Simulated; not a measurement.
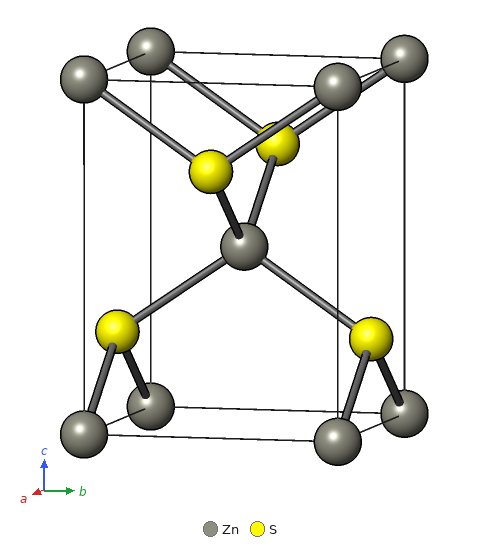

The figure gives a ball-and-stick picture of the atoms, viewed slightly off an axis. The outline marks the conventional unit cell.

Describe the arrangement of the atoms.

- Chemical formula ZnS.
- The symmetry is that of I-4m2 (No. 119), on a body-centred tetragonal lattice.
- One cell contains 2 Zn, 2 S, 4 atoms in all.
- The coordination shell of Zn holds four S in a tetrahedral arrangement. S sits among four Zn in a tetrahedral arrangement.
- The bonds build a three-dimensional framework.

The cell started as a structure as deposited in the Crystallography Open Database. The cell was then strained or its atoms displaced on purpose. The program was used for an electronic-structure calculation on it.

Run time: the PBE single point behind this (2 atoms in its input) took 2.9 s of wall time on one thread of Intel Xeon Platinum 8488C (Sapphire Rapids), with a peak memory of 0.37 GiB. The host was shared, so the time is rough. The program was a development build.
